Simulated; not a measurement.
System: TlI, space group Cmcm, 4 atoms in the primitive cell, relaxed with r2SCAN+rVV10; a = 6.82 Å, b = 6.82 Å, c = 5.20 Å, α = 90.00°, β = 90.00°, γ = 140.79°. Starting point: r2SCAN, built-in PAW set, no spin polarisation, no spin-orbit coupling, 4×4×4 k mesh, 500 eV cutoff, fixed occupations. Many-body step: G0W0 with empty bands 248, screening cutoff 80 eV and frequency treatment contour deformation.

In r2SCAN the smallest gap over these k points is 2.68 eV, with direct gaps of 2.83 eV at T, 2.89 eV at (0.25, 0.25, 0.00) and 3.42 eV at Z.

What does G0W0 give?

Answer. Over the k points that were corrected, the smallest gap goes from 2.68 eV in r2SCAN (Z to (0.25, 0.25, 0.00)) to 3.33 eV in G0W0 (Z to (0.25, 0.25, 0.00)), a change of +0.65 eV (+24 %). Counted from the valence top, the lowest empty level moves by +0.67 eV at T, +0.65 eV at (0.25, 0.25, 0.00) and +0.70 eV at Z; over the 14 points that were corrected the shifts run from +0.65 to +0.79 eV: a spread of 0.14 eV on a mean of 0.71 eV, so one scissor shift describes this level only roughly. The quasiparticle weight (renormalisation factor) lies between 0.77 and 0.81 for the top filled and first empty levels.

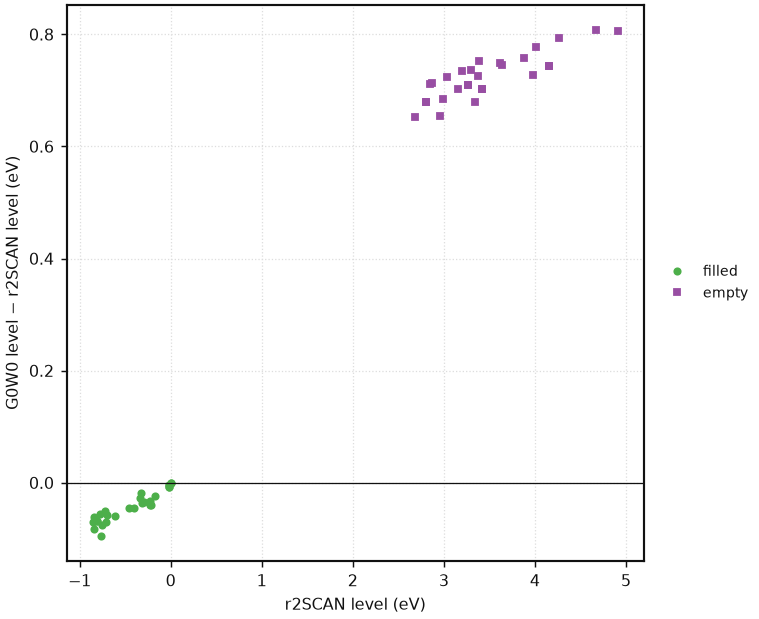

Change of each level from r2SCAN to G0W0 against its r2SCAN energy, both sets counted from their own valence top.

| k point | r2SCAN direct gap (eV) | G0W0 direct gap (eV) |
| --- | --- | --- |
| T | 2.83 | 3.51 |
| (0.25, 0.25, 0.00) | 2.89 | 3.58 |
| Z | 3.42 | 4.12 |

Spin-orbit coupling is left out, which matters for Tl and I. The k mesh is thin for GW. The PAW data sets were made with another functional. Bands, cutoffs and mesh are finite, so these values aren't at the basis limit.

The run behind this (4 atoms in its input) took 5.3 min on 2 threads of Arm Neoverse V2, with a peak memory of 1.3 GiB. Command: `dft run input.yaml --threads 2 --pin off --max-ram 3686MiB --backend cpu --events-out ev --progress --plain --runs-dir out`. The host was shared, so the time is rough. The program was a development build.
